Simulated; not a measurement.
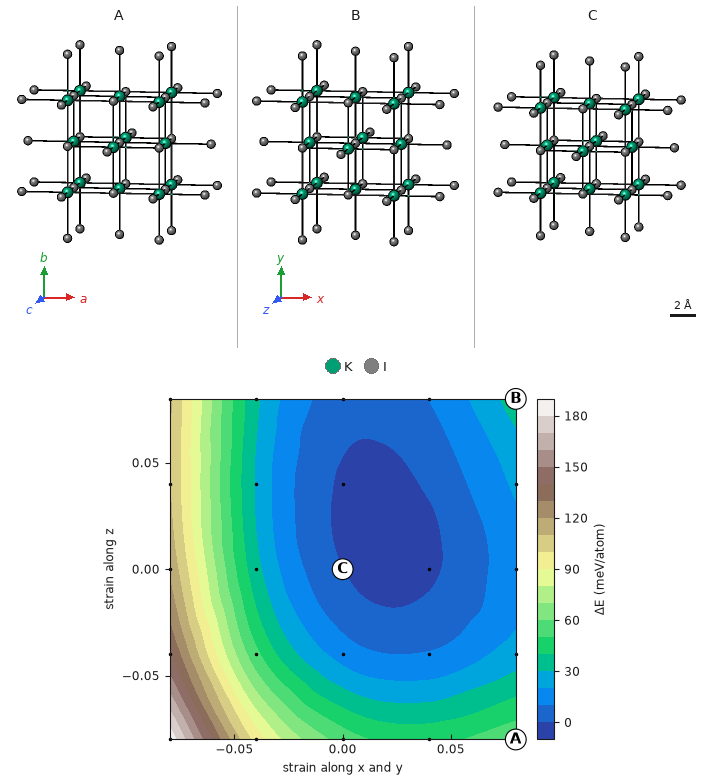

Energy scan for crystalline KI (Fm-3m), in which the cell is strained equally along x and y and separately along z, with the atoms kept at their fractional coordinates. x, y and z are the Cartesian axes of the input. The map is interpolated between the computed points (dots). The lettered frames are marked on it. The picture is a ball-and-stick view of the conventional cell (4 times the calculation's cell), seen along the c axis, with a slight tilt. Lengths and directions refer to the drawn axes.

Theory: DFT PBE, scalar-relativistic, plane waves, PAW. Settings: plane-wave cutoff 420 eV; k-point mesh 6 × 6 × 6; occupations gaussian; smearing width 0.05 eV; no spin polarisation. Energies (free energies at the smearing named) are counted from the cell as listed in its source, which wasn't relaxed.

Q: Describe the energy landscape.

A: In pairs of (strain along x and y; strain along z): the lowest computed point lies at (0.000, 0.040) (−1.6 meV/atom), the highest at (−0.080, −0.080) (187.3 meV/atom). Not all of its neighbours on the grid were computed, so the minimum is only loosely bracketed. The valley is tilted: raising the in-plane strain is made harder by raising the strain along z. Over the ranges scanned the energy rises more along the first axis, the in-plane strain. The pressure runs from −1.2 GPa at (0.080, 0.080) to 6.8 GPa at (−0.080, −0.080). The frames lie at A (0.080, −0.080): 57.3 meV/atom, B (0.080, 0.080): 34.7 meV/atom, C (0.000, 0.000): 0.0 meV/atom.

The computed points:

Rows: strain along x and y; columns: strain along z; values in meV/atom; a dash marks a point that wasn't computed.

|  | −0.080 | −0.040 | 0.000 | 0.040 | 0.080 |
| --- | --- | --- | --- | --- | --- |
| −0.080 | 187.3 | 140.9 | 118.5 | 110.8 | 111.6 |
| −0.040 | 96.0 | 52.7 | 33.5 | 28.7 | 32.2 |
| 0.000 | 55.7 | 15.9 | 0.0 | −1.6 | 5.0 |
| 0.040 | 47.0 | 10.8 | −1.5 | – | 10.2 |
| 0.080 | 57.3 | 24.8 | 16.2 | 21.6 | 34.7 |

Cost: 24 of the runs behind this (PBE single point; inputs of 2 atoms) took 1.3 to 2.9 s of wall time each (median 2.4 s), on one thread of Arm Neoverse V1 (where recorded). Launch command of the longest: `dft run input.yaml --threads 1 --pin off --max-ram 1228MiB --backend cpu --events-out ev --progress --plain --runs-dir out`. Some hosts were shared, and the program was a development build.
